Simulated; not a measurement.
Given this structure:

```
CELL_PARAMETERS angstrom
5.23195 0.00000 0.00000
0.00000 5.23195 0.00000
0.00000 0.00000 5.23195
ATOMIC_POSITIONS crystal
Zr 0.00000 0.00000 0.00000
S 0.50000 0.00000 0.00000
Zr 0.00000 0.50000 0.50000
S 0.50000 0.50000 0.50000
Zr 0.50000 0.00000 0.50000
S 0.00000 0.00000 0.50000
Zr 0.50000 0.50000 0.00000
S 0.00000 0.50000 0.00000
```

> What would you see if this were drawn?

It has the composition ZrS. The atoms follow space group Fm-3m (No. 225); the Bravais lattice is face-centred cubic. Prototype: rock salt (NaCl type). With Z = 4, the cell contains 4 Zr, 4 S. The polyhedra are ZrS6 octahedra; they share corners and edges. Zr bonds to six S in an octahedral arrangement at 2.62 Å. Around each S lie six Zr in an octahedral arrangement at 2.62 Å. Some metal-metal contacts may not be counted. The bonds build a three-dimensional framework.

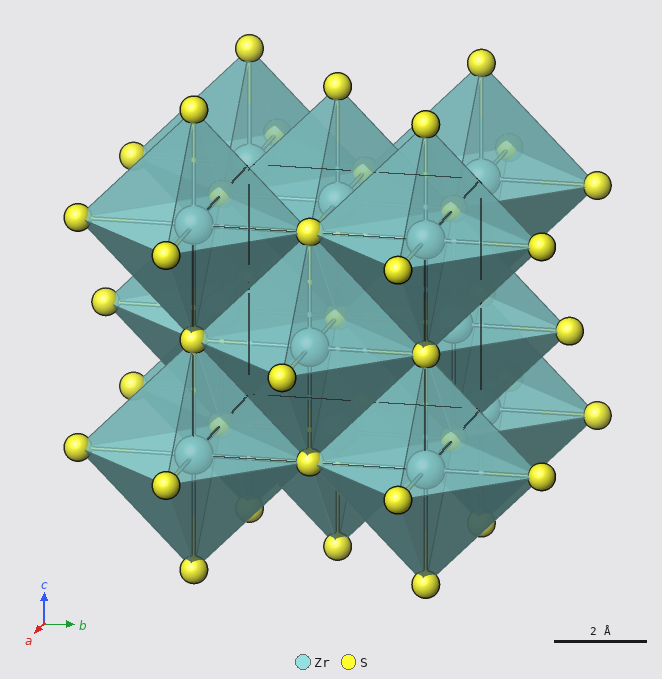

Drawn in the polyhedral manner and seen slightly off an axis. Atoms at the boundary of the conventional unit cell (the box) are drawn once for each face, edge or corner they touch. Some neighbours outside the box are added.

The structure comes from a structure as deposited in the Crystallography Open Database. Earlier steps of the study may have refined or changed the cell and positions. It went into a calculation with the program.

A run of the PBE elastic-constant calculation behind this (2 atoms in its input) took 59 s on one thread of Intel Xeon Platinum 8488C (Sapphire Rapids), with a peak memory of 0.55 GiB. The command was `dft run input.yaml --threads 1 --pin off --max-ram 3072MiB --backend cpu --events-out ev --progress --plain --runs-dir out`. The host was shared, so the time is rough. The program was a development build.
